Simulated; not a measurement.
```xyz
12
Lattice="2.8480 -1.6443 0.0005 0.0000 3.2886 0.0000 -0.0025 0.0000 15.6707" Properties=species:S:1:pos:R:3 pbc="T T T"
Mg    1.8970    0.0000   10.1536
Mg    1.8962    0.0000   15.3450
Mg   -0.0020    0.0000   12.7492
Mg   -0.0012    0.0000    7.5487
Mg   -0.0004    0.0000    2.3091
Mg    0.9485    1.6443    4.9138
O     1.8965    0.0000   13.3500
O     1.8974    0.0000    8.1578
O     0.0000    0.0000    0.2935
O    -0.0017    0.0000   10.7540
O    -0.0009    0.0000    5.5332
O     0.9489    1.6443    2.9182
```

Space group P3m1; a structure taken from a database or generated by program, which may or may not match a known phase; computed pressure about −4 GPa in this cell.

All numbers below come from DFT r2SCAN, scalar-relativistic, plane waves, PAW.

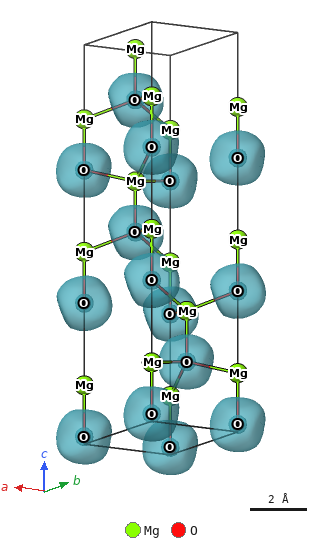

MgO. Isosurface of the ELF at 0.65 (cyan), seen at an oblique angle. Core shells and regions of very low density are left out. Sticks mark near contacts.

In a PAW calculation such maps are meaningful between the atoms, not at the nuclei.

Q: Where are the electrons localised?

A: The ELF exceeds this value in six regions wrapped around O (the valence shell of each), counted in one cell of 12 atoms. Regions shared between cells count once. Along the contacts the grid gives the following. Mg–O (1.99 Å): the ELF peaks at about 0.85 in the valence shell of O, 0.7 Å from its nucleus, and is about 0.35 at the midpoint: a largely ionic contact.

The r2SCAN single point behind this (12 atoms in its input) took 5.4 min (wall time) on one thread of Arm Neoverse V2, with a peak memory of 1.2 GiB. The command was `dft run input.yaml --threads 1 --pin off --max-ram 2560MiB --backend cpu --events-out ev --progress --plain --runs-dir out`. The host was shared with other jobs. The program was a development build.
